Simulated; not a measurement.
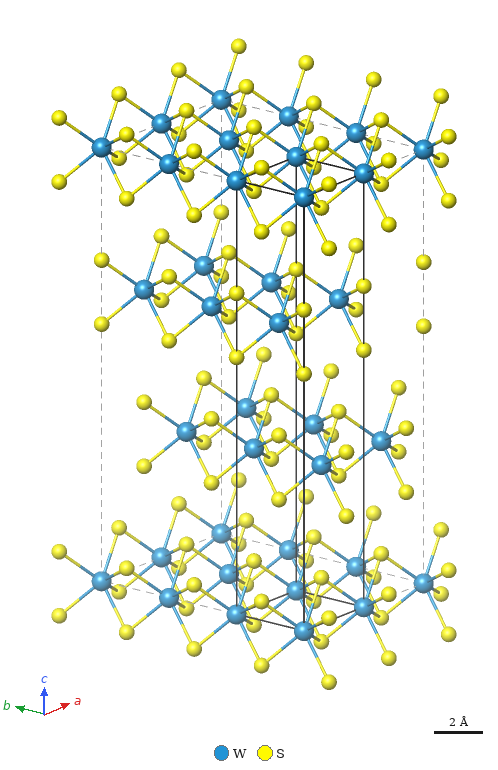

The image is a ball-and-stick drawing of a crystal, viewed from a general direction. Solid lines give the conventional unit cell, repeated here 2×3×1 times. Some atoms of the next cells are drawn as well.

Notes on the structure:

The formula is WS$_{2}$. The atoms follow space group R3m (No. 160); the Bravais lattice is rhombohedral (trigonal R). Atoms per cell: 9 (3 W, 6 S). About every W there are six S in a trigonal prismatic arrangement at about 2.4 Å. S is linked to three W in a trigonal pyramidal arrangement at about 2.4 Å. Some metal-metal contacts may not be counted. The contacts within bonding distance build WS2 layers parallel to (001).

The initial geometry was a structure listed in the Materials Project. Later steps of the study changed the cell or its atoms. The program was used for an electronic-structure calculation on it.

At this level of theory the cell isn't at rest (compressed, at 6 GPa), so its distances can differ from those at equilibrium, the more so the softer the solid.

Time and hardware: the run behind this (9 atoms in its input, 3 SCF iterations) took 2.4 min on one thread of Arm Neoverse V1, with a peak memory of 0.5 GiB. The host was shared, so the time is rough. The program was a development build.
